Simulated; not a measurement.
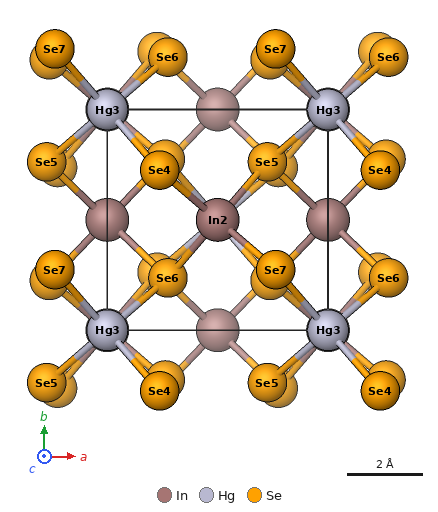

Starting structure of a crystal of In$_{2}$HgSe$_{4}$ (set up in I-4). A ball-and-stick model of the conventional cell (2 times the calculation's cell), seen along the c axis. Lengths and directions refer to the drawn axes.

The calculation used an electronic-structure code, DFT PBE, scalar-relativistic, plane waves, PAW.

Input
```yaml
crystal:
  lattice:
    - [-2.96895957, 2.96895957, 5.85025978]
    - [2.96895957, -2.96895957, 5.85025978]
    - [2.96895957, 2.96895957, -5.85025978]
  atoms:
    - { symbol: In, position: [0.25, 0.75, 0.5] }
    - { symbol: In, position: [0.5, 0.5, 0.0] }
    - { symbol: Hg, position: [0.0, 0.0, 0.0] }
    - { symbol: Se, position: [0.86276346, 0.37461883, 0.96280581] }
    - { symbol: Se, position: [0.62538117, 0.58818692, 0.48814464] }
    - { symbol: Se, position: [0.10004229, 0.13723651, 0.51185536] }
    - { symbol: Se, position: [0.41181305, 0.89995772, 0.03719422] }
basis:
  ecutwfc: 420
kpoints:
  mp_grid: { grid: [6, 6, 6] }
hamiltonian:
  xc: pbe
scf:
  occupations: { method: gaussian, width: 0.02 }
output:
  forces: true
  stress: true
  eigenvalues: true
relax:
  adjacent_minimum: "off"
  f_tol: 0.01
  max_steps: 80
  cell: { stress_tol: 0.05 }
```

Launched with:
```bash
dft run input.yaml --threads 1 --pin off --max-ram 2560MiB --backend cpu --events-out ev --progress --plain --runs-dir out
```

> Where does the relaxation end?

Over 3 accepted moves (4 points after the start) the energy falls by 5.1 meV per atom. The largest force component goes from 0.16 to 0.0055 eV/Å. Pressure: 1.66 GPa at the start and 0.02 GPa at the end. At 1 point the geometry stayed and the basis and grid were re-selected for the new cell (energy shift of 0.2 meV per atom at most each time). No atom moves by more than 0.005 Å relative to the cell. The drawn cell changes as follows: a = b 5.938 → 6.009 Å (+1.2 %), c 11.701 → 11.805 Å (+0.9 %); the volume changes by +3.3 %. Some distances before and after: In1–Se4 2.613 → 2.643 Å, Hg3–Se4 2.688 → 2.715 Å. The space group stays I-4 (No. 82).

Step by step:

| step | E − E(0), meV/atom | largest force component, eV/Å | pressure, GPa | volume, Å³/atom | note |
| --- | --- | --- | --- | --- | --- |
| 0 | 0.00 | 0.1638 | 1.66 | 29.468 |  |
| 1 | -3.15 | 0.1072 | -0.85 | 30.944 |  |
| 2 | -4.88 | 0.0101 | -0.06 | 30.585 |  |
| 3 | -4.93 | 0.0054 | 0.02 | 30.444 |  |
| 4 | -5.09 | 0.0055 | 0.02 | 30.444 | same geometry, new basis |

After the run, drawn alike:

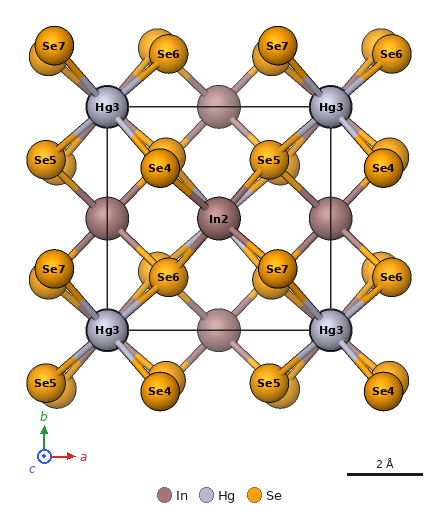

Run time: the PBE cell relaxation behind this (7 atoms in its input) took 4.5 min on one thread of Arm Neoverse V1, with a peak memory of 0.7 GiB. The host was shared with other jobs. The program was a development build.
